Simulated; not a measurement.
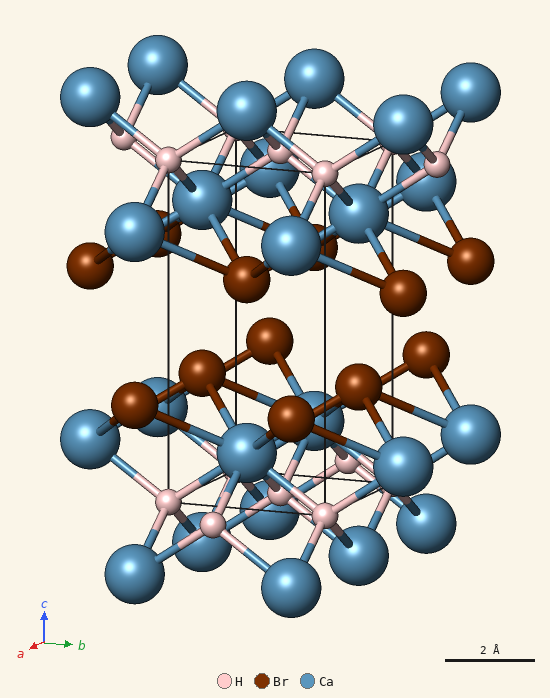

Structure drawing (ball-and-stick), viewed slightly off an axis. Thin lines show the unit cell, with boundary atoms drawn in all their periodic places. Every bond is drawn to its end, so some atoms lie outside the box.

CaHBr, a = 3.852 Å, b = 3.834 Å, c = 7.867 Å, α = 90.00°, β = 90.00°, γ = 90.00°. Strictly the space group is Pmmn (No. 59, within 0.01 Å). It is a distorted form of a primitive tetragonal structure, space group P4/nmm (No. 129) within 0.25 Å: PbFCl type. The model was built from a structure based on an entry of the Crystallography Open Database. The cell was then strained or its atoms displaced on purpose. It went into a calculation with the program.

This one geometry was computed with an electronic-structure code (DFT, plane waves, PAW) at three levels of theory: PBE, HSE06 and r2SCAN.

How does the band gap change with the level of theory?

PBE: a gap of 3.89 eV, direct; r2SCAN: a gap of 4.44 eV, direct; HSE06: a gap of 5.18 eV, direct.

Collect the results in a table.

| level | cutoff (eV) | k-mesh of the run's cell | gap (eV) | pressure (GPa) |
| --- | --- | --- | --- | --- |
| PBE | 420 | 6×6×4 | 3.89 | 1.2 |
| HSE06 | 420 | 4×4×2 | 5.18 | 0.8 |
| r2SCAN | 500 | 6×6×4 | 4.44 | 0.5 |

Gaps are taken on the k-mesh, the band path or extra points of each run.

Wall times with 6 atoms in the input: PBE single point, 3.2 s; r2SCAN single point, 6.7 s; HSE06 single point, 33 s. They ran on 4 threads of Arm Neoverse V1. Launch command: `dft run input.yaml --threads 4 --pin off --max-ram 4608MiB --backend cpu --events-out ev --progress --plain --runs-dir out`. The times give a sense of scale, and aren't a controlled comparison. The hosts were shared, and the program was a development build.
